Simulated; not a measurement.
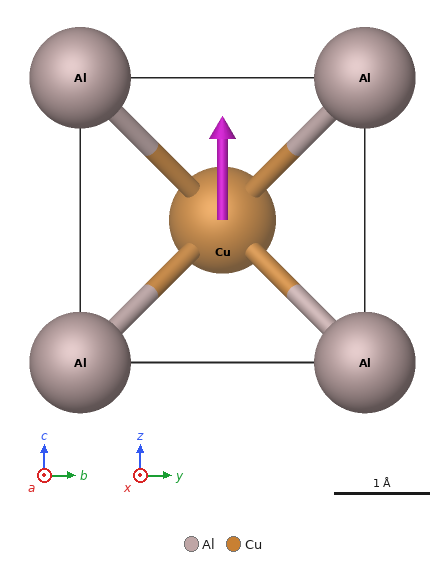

Energy scan for solid AlCu (Pm-3m), in which the whole Cu sublattice is shifted rigidly, along Cartesian [0 0 1], all else fixed. The picture shows the reference cell. The purple arrows give the direction of positive displacement. Style: ball-and-stick. Shown: the cell of the calculation, along the a axis.

Theory: DFT LDA, scalar-relativistic, plane waves, PAW. (plane-wave cutoff 420 eV; k-point mesh 16 × 16 × 16; occupations gaussian; smearing width 0.15 eV; no spin polarisation). Energies (free energies at the smearing named) are counted from the cell as listed in its source, which wasn't relaxed.

Input
```yaml
crystal:
  lattice:
    - [2.997509, 0.0, 0.0]
    - [0.0, 2.997509, 0.0]
    - [0.0, 0.0, 2.997509]
  atoms:
    - { symbol: Al, position: [0.0, 0.0, 0.0] }
    - { symbol: Cu, position: [0.5, 0.5, 0.5] }
basis:
  ecutwfc: 420
kpoints:
  mp_grid: { grid: [16, 16, 16] }
hamiltonian:
  xc: lda
scf:
  occupations: { method: gaussian, width: 0.15 }
output:
  forces: true
  stress: true
  eigenvalues: true
```

### Predict the energy profile (the displacement: −0.5000, −0.3750, −0.2500, −0.1250, 0.0000, 0.1250, 0.1875, 0.2500, 0.3125, 0.3750, 0.4375, 0.5000 Å).

```
displacement (Å)  energy change (meV/cell)
         −0.5000                       405
         −0.3750                       228
         −0.2500                       101
         −0.1250                        25
          0.0000                         0
          0.1250                        25
          0.1875                        56
          0.2500                       101
          0.3125                       158
          0.3750                       228
          0.4375                       310
          0.5000                       405
```

Points that are alike by symmetry were computed once.

Of the computed points the lowest is at the displacement 0.00 Å, 0 meV/cell. The end points stand at 405 meV/cell (−0.50 Å) and 405 meV/cell (0.50 Å). A fit over the points gives a curvature at zero of about 3.2 eV/Å² per cell. The well is symmetric. At the highest point the shortest interatomic distance is 2.34 Å, against 2.60 Å in the reference. The distortion takes the space group from Pm-3m to P4mm.

The computed profile (hollow markers are points alike by symmetry):

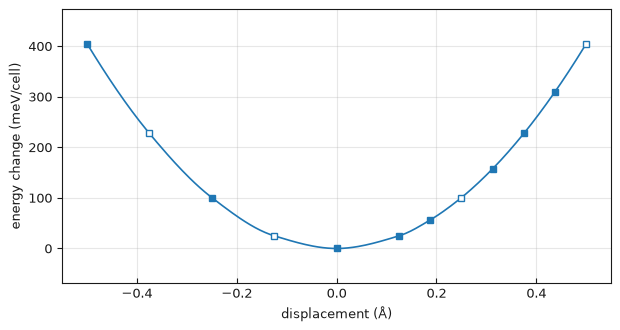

Timing: 8 of the runs behind this (LDA single point; inputs of 2 atoms) needed 3 to 12 s of wall time each (median 12 s), on one thread (processor not recorded). The program was a development build.
